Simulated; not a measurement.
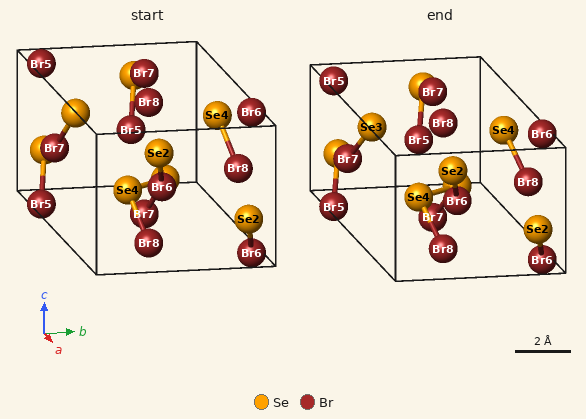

The structure of a crystal of SeBr (set up in Aea2) before (left) and after (right) a relaxation, at one scale.

Style: ball-and-stick. Shown: the conventional cell (2 times the calculation's cell), slightly off an axis. Lengths and directions refer to the drawn axes.

All numbers below come from an electronic-structure code, DFT PBE+D3(BJ), scalar-relativistic, plane waves, PAW. Settings: plane-wave cutoff 420 eV; k-point mesh 2 × 6 × 6; occupations gaussian; smearing width 0.02 eV; no spin polarisation; cell and atoms relaxed; force threshold 0.02 eV/Å; at most 70 steps.

> Describe what moved and what it gained.

The largest moves relative to the cell, 0.083 Å, are those of Se atoms. By element the largest moves are Se 0.083 Å, Br 0.068 Å. The volume changes by −8.6 %, with a 14.069 → 15.146 Å (+7.7 %), b 6.744 → 6.401 Å (−5.1 %), c 5.309 → 4.748 Å (−10.6 %). Among the contacts that change: Br–Se 2.357 → 2.441 Å, Se–Se 2.257 → 2.317 Å. The space group stays Aea2 (No. 41). The energy falls by 24.9 meV per atom in 9 accepted moves (10 points after the start). The largest force component goes from 0.47 to 0.0098 eV/Å. Pressure: 1.22 GPa at the start and 0.01 GPa at the end. The SCF was repeated once at an unchanged geometry on a basis and grid sized afresh for the cell, which shifted the energy by 0.2 meV per atom at most.

Time and hardware: the PBE+D3(BJ) cell relaxation behind this (8 atoms in its input) took 3 min of wall time on 2 threads of Intel Xeon Platinum 8375C (Ice Lake), with a peak memory of 0.72 GiB. The command was `dft run input.yaml --threads 2 --pin off --max-ram 5120MiB --backend cpu --events-out ev --progress --plain --runs-dir out`. The host was shared, so the time is rough. The program was a development build.
